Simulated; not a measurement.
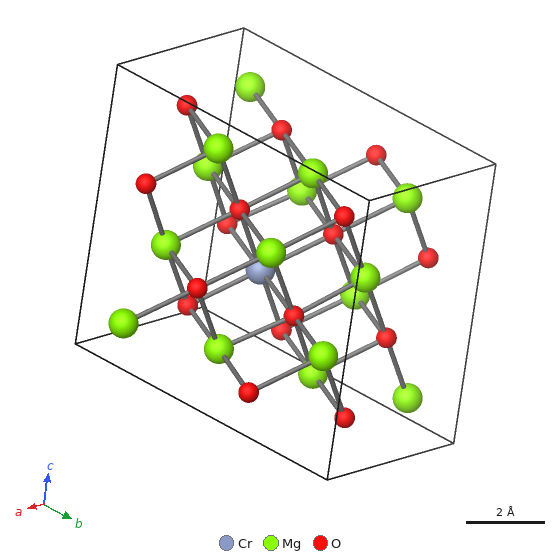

A ball-and-stick rendering, viewed slightly off an axis. The supercell is outlined; an atom on or near a face, edge or corner is repeated at each equivalent position. The host is MgO, in a cell of 32 sites, and the cell is neutral.

Identify the point defect.

Answer. Chromium on a magnesium site (a substitutional impurity). It is bonded to six O in a distorted octahedral arrangement at about 2.1 to 2.3 Å.

Setup: unnamed code, DFT PBE, scalar-relativistic, plane waves, PAW; a basis cut at 420 eV, 2×2×2 k-mesh, Gaussian smearing of 0.01 eV, collinear spins.

Does the cell have a net magnetic moment?

Answer. Yes, a net moment of 4.0 μB per cell in this solution.

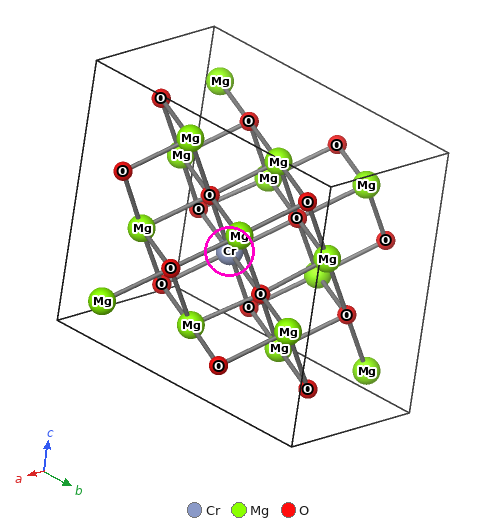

The same cell with a ring at the defect's site.

The atoms were relaxed in the host's cell with DFT PBE, scalar-relativistic, plane waves, PAW.

The PBE relaxation behind this (32 atoms in its input) took 50 s on 4 threads of Arm Neoverse V1, with a peak memory of 1.3 GiB. The machine was shared with other jobs. The program was a development build.
